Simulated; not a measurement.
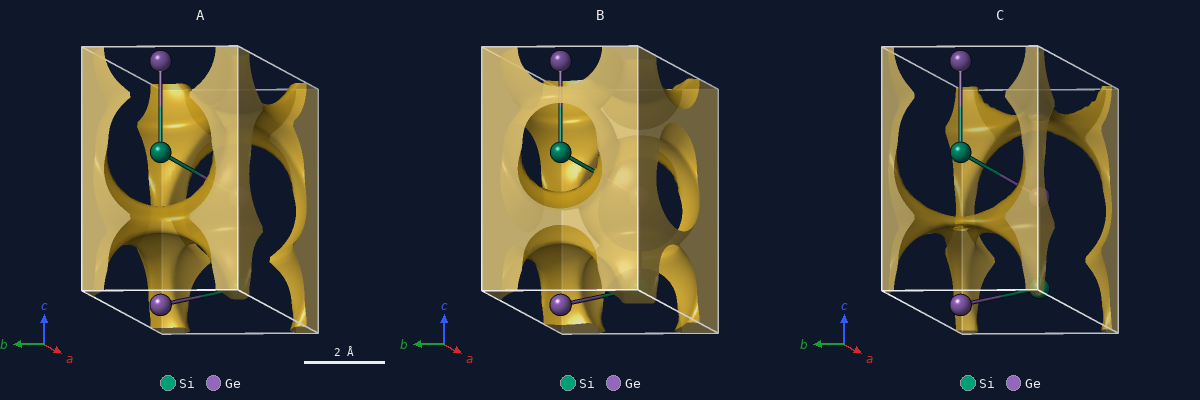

Three surfaces of the space that a probe's centre can reach in SiGe in space group P6_3mc, computed for probe radii of 0.35, 0.60, 0.80 Å, in shuffled order. Pale faces close the region where the drawn box cuts it.

Hard-sphere model; covalent radii (Cordero): Si 1.11 Å, Ge 1.20 Å.

Origin of the cell: the input geometry of an electronic-structure calculation (not necessarily at equilibrium).

Space group P6_3mc (No. 186). a = 3.904 Å, b = 3.904 Å, c = 6.451 Å, α = 90.00°, β = 90.00°, γ = 120.00°
| atom | site | symmetry | x | y | z |
| --- | --- | --- | --- | --- | --- |
| Si | 2b | 3m. | 0.6667 | 0.3333 | 0.1254 |
| Ge | 2b | 3m. | 0.6667 | 0.3333 | 0.4996 |

> Which panel belongs to which radius, and what does each show?

B: 0.35 Å, a three-dimensional network, 40 % of the volume. A: 0.60 Å, a three-dimensional network, 22 % of the volume. C: 0.80 Å, a three-dimensional network, 9.9 % of the volume. The larger the probe, the smaller the space left to it.

Time and hardware: the PBEsol single point behind this (16 atoms in its input) took 4.5 s on 4 threads (processor not recorded). Launch command: `dft run input.yaml --threads 4 --pin off --max-ram 5120MiB --backend cpu --events-out ev --progress --plain --runs-dir out`. The program was a development build.
